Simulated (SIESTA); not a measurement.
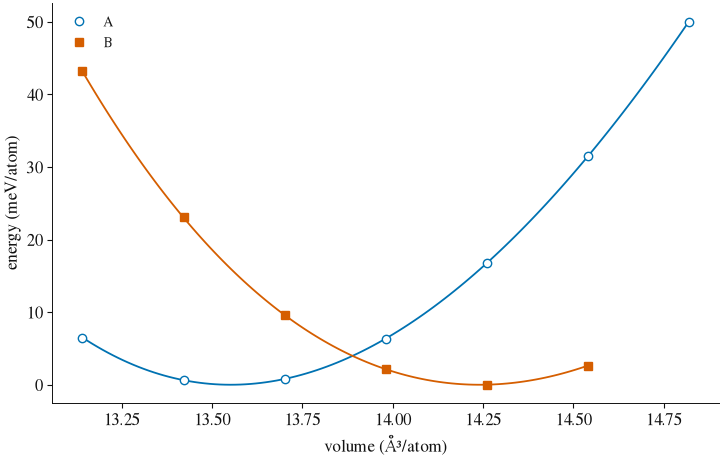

The figure compares two calculations of the energy against volume, each curve from its own zero. The first is for TiSi₂, space group Fddd (No. 70).

The cell holds 6 atoms.

How it was computed, with SIESTA 5.4.2: DFT in numerical atomic orbitals with pseudopotentials, no spin polarisation; energies at scaled volumes of the given cell, shape and fractions fixed, counted from the fit's minimum, third-order Birch-Murnaghan fit. Level: PBE.

- k mesh: 7×7×7
- occupations: Fermi–Dirac
- smearing width: 0.05 eV
- potentials: PseudoDojo 0.4 standard, converted to PSML, two zetas on semicore shells
- program settings: basis DZP, mesh cutoff 800 Ry

In the second, the level changes from PBE to LDA. The second calculation uses k mesh 5×5×5.

Question: Which of A and B is the second calculation, and what did the change do?

Answer: A. The equilibrium volume falls from 14.24 to 13.55 Å³/atom (−4.8 %) and the bulk modulus rises from 140 to 159 GPa (+14 %). As usual, the local density approximation binds more tightly than this gradient-corrected functional.

For both, limits of the calculation: mulliken charges of long orbitals; the atomic fractions, and in a volume scan the shape, are frozen while scaling, which makes layered, chain and framework solids too stiff.

V0 and the bulk modulus come from third-order Birch–Murnaghan fits.

Wall-clock times with 6 atoms in the input: LDA single point (7 runs), 4.1 to 5.3 min each; PBE single point (6 runs), 4.5 to 6 min each; PBE equation of state, 31 min; LDA equation of state, 33 min. They ran on one thread of Arm Neoverse V1 or Intel Xeon Platinum 8488C (Sapphire Rapids). This isn't a like-for-like benchmark. The hosts were shared, so the times are rough.
